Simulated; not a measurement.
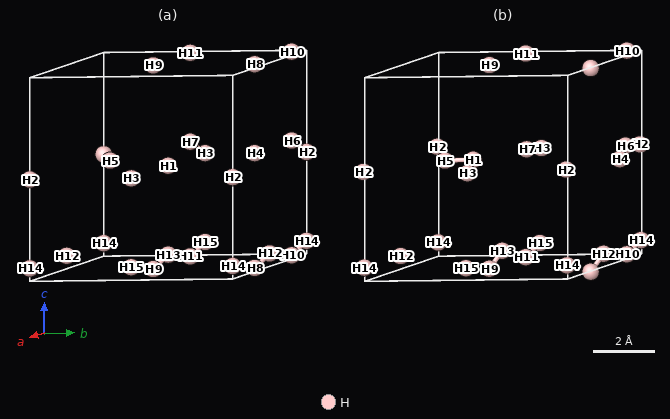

The structure of a defect cell of composition H (started half-way along a vacancy jump, in the symmetry of that start) before (left) and after (right) a relaxation, at one scale.

Style: ball-and-stick. Shown: the cell of the calculation (origin shifted), slightly off an axis.

Level of theory: DFT PBE, scalar-relativistic, plane waves, PAW. Settings: plane-wave cutoff 420 eV; k-point mesh 4 × 4 × 4; occupations gaussian; smearing width 0.05 eV; no spin polarisation; atoms relaxed in a fixed cell; force threshold 0.02 eV/Å; at most 60 steps.

Q: What changed between the two?

A: The largest moves, 1.10 Å, are those of H1 and H4. H1 goes along [1 −3 1]. The cell doesn't change. Among the contacts that change: H1–H5 1.959 → 0.934 Å. The energy falls by 3.823 eV per cell of the calculation in 17 accepted moves (22 points after the start). The largest force component goes from 1.3 to 0.017 eV/Å. The line search rejected the trial steps at points 10, 16, 18, 21 of the run, counted from 0. 1 step only repeated the SCF at the same geometry. The forces were under the threshold at step 7 (counted from 0), but the run went on from there.

Limits of the set-up: the periodic images lie only 6.7 Å apart, so the values are limited by the cell's size.

Cost: the PBE relaxation behind this (15 atoms in its input) took 28 s on 4 threads of AMD EPYC 9R45 (Zen 5), with a peak memory of 0.68 GiB. Command: `dft run input.yaml --threads 4 --pin off --max-ram 9216MiB --backend cpu --events-out ev --progress --plain --runs-dir out`. The host was shared with other jobs. The program was a development build.
